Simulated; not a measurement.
System: interstitial (added C) in ZrO₂.

The given structure:
```
CELL_PARAMETERS angstrom
5.32380 0.00000 0.00000
0.00000 5.09810 0.00000
0.00000 0.00000 5.12800
ATOMIC_POSITIONS crystal
Zr 0.03060 0.73420 0.74990
Zr 0.53060 0.26580 0.74990
Zr 0.96940 0.26580 0.24990
Zr 0.46940 0.73420 0.24990
O 0.22600 0.46540 0.50150
O 0.36450 0.93500 0.60460
O 0.86450 0.06500 0.60460
O 0.72600 0.53460 0.50150
O 0.13550 0.93500 0.10460
O 0.77400 0.53460 0.00150
O 0.63550 0.06500 0.10460
O 0.27400 0.46540 0.00150
```

Method: charge states of a point defect in a periodic supercell, each relaxed, energies over the elements' standard states with the Fermi level at the host's valence band top, point-charge and potential alignment terms added, no band filling term, levels over that top; plane waves with PAW datasets; energies extrapolated to zero smearing. Level: PBE, allowed.

```tsv
setting	value
host atoms in supercell	48
wave cutoff	420 eV
k mesh	2×2×2
occupations	Gaussian
smearing width	0.01 eV
k shift	(0.5, 0.5, 0.5) (mesh steps)
start displacement	0 Å
defect kind	interstitial
added element	C
defect place	(0.1667, 0.2083, 0.75) (fraction of the host cell vector)
host gap	3.851 eV
static dielectric xx yy zz	(24.12, 32.31, 30.51)
```

Describe the result: the formation energy of each charge state against the Fermi level.

The stable charge changes at 1.47 eV (+3/+2) and 2.04 eV (+2/0) above the valence band top. Of the charges run, the lowest is +3 at the valence band top, +2 at mid-gap and 0 at the conduction band bottom, 3.85 eV higher. Charge +1 is never the lowest although its neighbours on both sides are, a negative-U behaviour. With the Fermi level at mid-gap the formation energy is 6.1 eV against the elements' standard states.

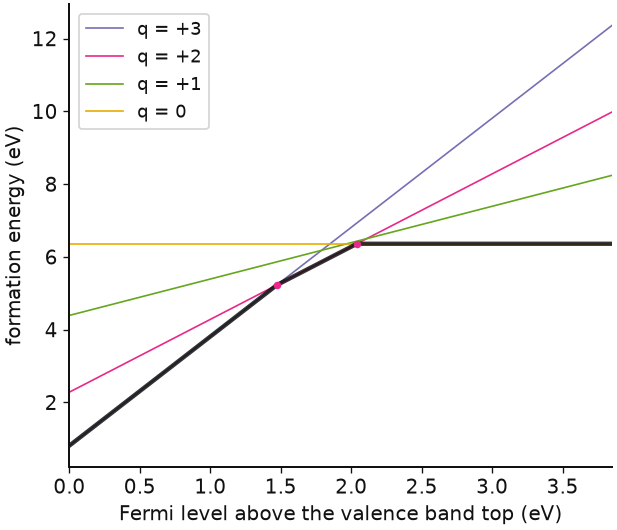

The thick line follows the lowest charge state; the axis spans the host's computed gap.

Keep in mind: charged cell in a neutralising background; coarse k mesh; potential alignment in doubt; small supercell; symmetry that the supercell leaves at the site kept.

Wall-clock times: PBE single point (48 atoms), 19 s on 4 threads of Arm Neoverse V2; PBE relaxation (4 runs, 49 atoms), 5.7 to 16 min each on 4 threads of Intel Xeon Platinum 8375C (Ice Lake). Launch command: `dft run input.yaml --threads 4 --pin off --max-ram 10240MiB --backend cpu --events-out ev --progress --plain --runs-dir out`. This isn't a like-for-like benchmark. The machines were shared, and the program was a development build.
